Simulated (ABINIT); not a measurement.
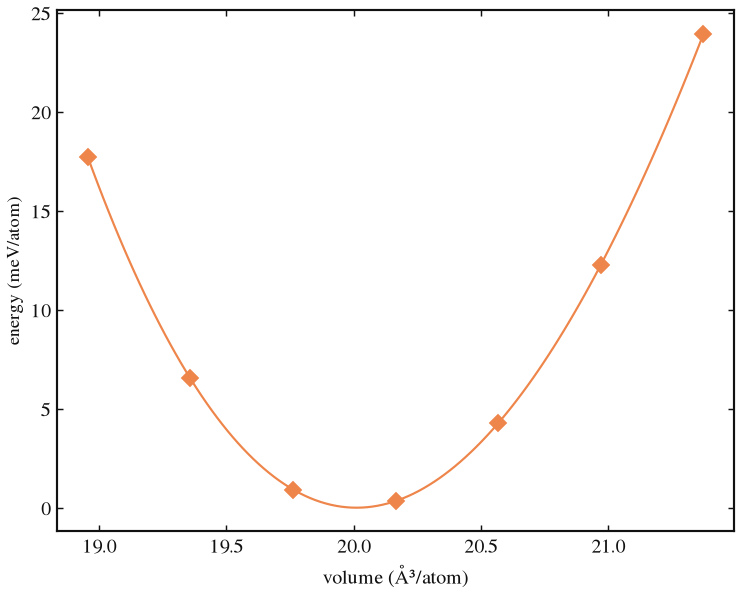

The plot gives the computed energy against volume.

Calculation (ABINIT 10.8.3): plane-wave DFT, no spin polarisation; energies at scaled volumes of the given cell, shape and fractions fixed, counted from the fit's minimum, third-order Birch-Murnaghan fit. Level: AM05.

For which of these solids was it computed?
A. Si, Fd-3m (No. 227)
B. C, Fd-3m (No. 227)
C. Al, Fm-3m (No. 225)

Answer. A, Si: energy from 0.33 meV/atom to 23.93 meV/atom, V0 20.01 Å³/atom, B0 92.6 GPa. The others give: C, energy from 0.23 meV/atom to 39.44 meV/atom, V0 5.595 Å³/atom, B0 454 GPa; Al, energy from 0.35 meV/atom to 31.50 meV/atom, V0 16.13 Å³/atom, B0 87.6 GPa.

For Al, limits of the calculation: pressures at fixed basis lie under the slope of the energies.

For C, limits of the calculation: pressures at fixed basis lie under the slope of the energies.

For Si, limits of the calculation: pressures at fixed basis lie under the slope of the energies.

Time and hardware: 3 timed runs behind this (AM05 equation of state) needed 26 to 44 s of wall time each, on one thread of Arm Neoverse V1 or Arm Neoverse V2. Launch command: `abinit run.abi > log 2>&1`. The hosts were shared with other jobs.
